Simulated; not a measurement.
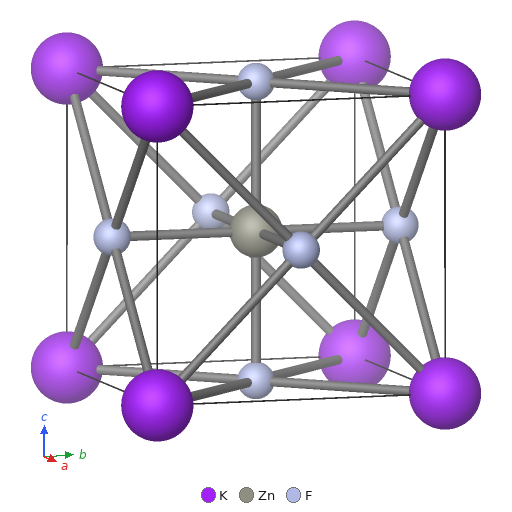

System: KZnF₃, space group Pm-3m (No. 221). The picture shows the cell.

Starting cell:
```yaml
crystal:
  lattice:
    - [4.05000, 0.00000, 0.00000]
    - [0.00000, 4.05000, 0.00000]
    - [0.00000, 0.00000, 4.05000]
  atoms:
    - { symbol: K, position: [0.00000, 0.00000, 0.00000] }
    - { symbol: Zn, position: [0.50000, 0.50000, 0.50000] }
    - { symbol: F, position: [0.50000, 0.50000, 0.00000] }
    - { symbol: F, position: [0.00000, 0.50000, 0.50000] }
    - { symbol: F, position: [0.50000, 0.00000, 0.50000] }
```

Computed with an electronic-structure code: one atom of a crystal moved over a plane, all else fixed, by plane-wave density functional theory with PAW datasets, free energies less that of the undisturbed cell. Level: r2SCAN, no spin polarisation.

- wave cutoff: 500 eV
- k mesh: 6×6×6
- occupations: Gaussian
- smearing width: 0.05 eV
- k shift: (0, 0, 0) (mesh steps)
- start: as given
- moved atom: 3
- direction 1: (0.7071, 0.7071, 0) (Cartesian unit vector)
- direction 2: (0, 0, 1) (Cartesian unit vector)

What does the calculation give for the map of the energy change over displacement d2 and displacement d1? The grid: displacement d2 −0.3, −0.15, 0, 0.15, 0.3 Å; displacement d1 −0.3, −0.15, 0, 0.15, 0.3 Å.

At the origin the energy is lower than all eight neighbouring grid points, so a minimum lies at or close to the given structure. The energy change is least, 0.0000 eV/cell, at displacement d2 of 0 Å and displacement d1 of 0 Å, and largest, 0.6379 eV/cell, at displacement d2 of −0.3 Å and displacement d1 of −0.3 Å (and at equivalent points). Near the origin the softest direction lies along displacement d1; the curvature across the valley is 5.2 times that along it.

Energy change (eV/cell); rows displacement d1 (Å), columns displacement d2 (Å):
```tsv
	-0.3	-0.15	0	0.15	0.3
-0.3	0.6379	0.2164	0.1042	0.2164	0.6379
-0.15	0.6123	0.1473	0.0243	0.1473	0.6123
0	0.6076	0.1269	0.0000	0.1269	0.6076
0.15	0.6123	0.1473	0.0243	0.1473	0.6123
0.3	0.6379	0.2164	0.1042	0.2164	0.6379
```

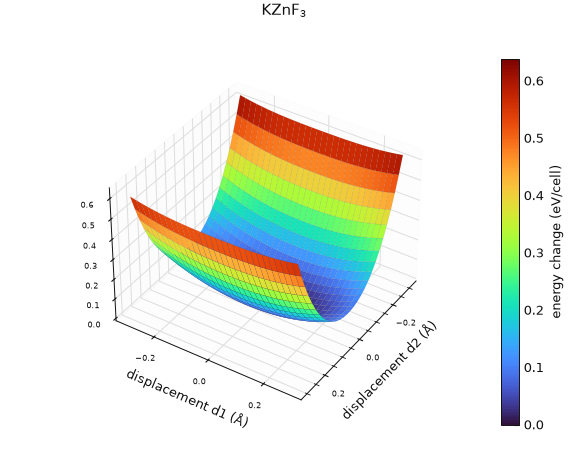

Caveats: reference crystal is not relaxed.

Time and hardware: 9 of the runs behind this (r2SCAN single point; inputs of 5 atoms) needed 6.1 to 38 s of wall time each (median 28 s), on one thread of Arm Neoverse V1. Launch command: `dft run input.yaml --threads 1 --pin off --max-ram 2560MiB --backend cpu --events-out ev --progress --plain --runs-dir out`. The hosts were shared, and the program was a development build.
